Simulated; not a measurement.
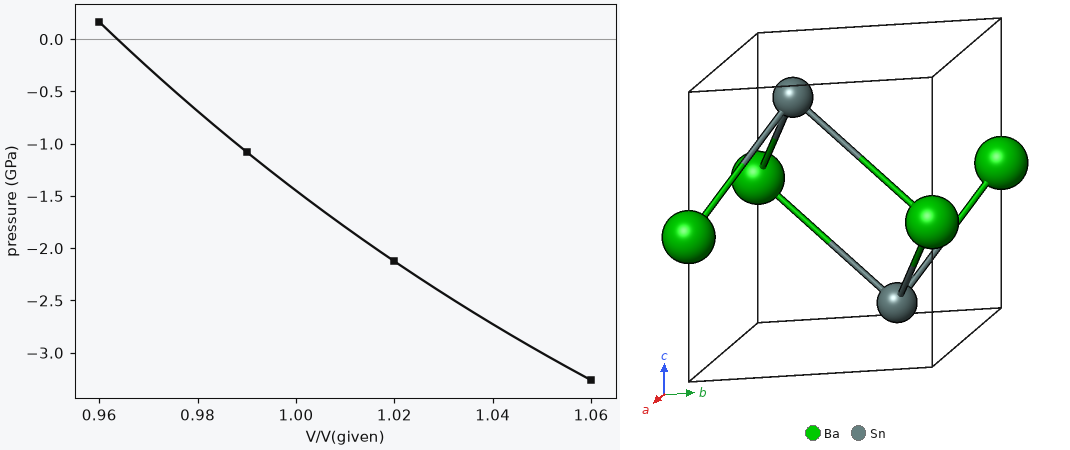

Plotted: pressure against V/V(given) for BaSn₂, space group P-3m1 (No. 164). The conventional cell is drawn beside the plot.

Structure:
```xyz
3
Lattice="4.6520 0.0000 0.0000 -2.3260 4.0288 0.0000 0.0000 0.0000 5.5460" Properties=species:S:1:pos:R:3 pbc="T T T"
Ba    0.0000    0.0000    2.7730
Sn    2.3260    1.3429    4.9742
Sn    0.0000    2.6859    0.5718
```

Computed with an electronic-structure code: periodic Kohn-Sham DFT of a crystal at fixed atoms, scaled to the stated factor times the given cell; pressure positive in compression. Level: LDA.

- method: frozen-core PAW
- relativity: scalar
- k mesh: 8×8×6
- occupations: Fermi–Dirac
- smearing width: 0.08 eV
- wave cutoff: 420 eV
- PAW set: soft_2

V(given) is 34.65 Å³/atom.

From this curve and the settings, what does the calculation give for the largest field gradient Vzz at the same points?

The largest field gradient Vzz rises from −6.840 1e21 V/m² at V/V(given) 0.96 to −6.500 1e21 V/m² at 1.06.

```
V/V(given)  largest field gradient Vzz (1e21 V/m²)
      0.96                                  -6.840
      0.99                                  -6.773
      1.02                                  -6.675
      1.06                                  -6.500
```

Limits of the calculation: PAW files made with PBE; field gradient without spin-orbit coupling on heavy atoms; no gap: field gradients move with the k mesh; no spin-orbit coupling on heavy atoms; the atomic fractions, and in a volume scan the shape, are frozen while scaling, which makes layered, chain and framework solids too stiff.

Cost: 4 timed runs behind this (inputs of 3 atoms) took 9.4 to 12 s of wall time each, on one thread of Arm Neoverse V2. Launch command: `dft run input.yaml --threads 1 --pin off --max-ram 4096MiB --backend cpu --events-out ev --progress --plain --runs-dir out`. The hosts were shared, so the times are rough. The program was a development build.
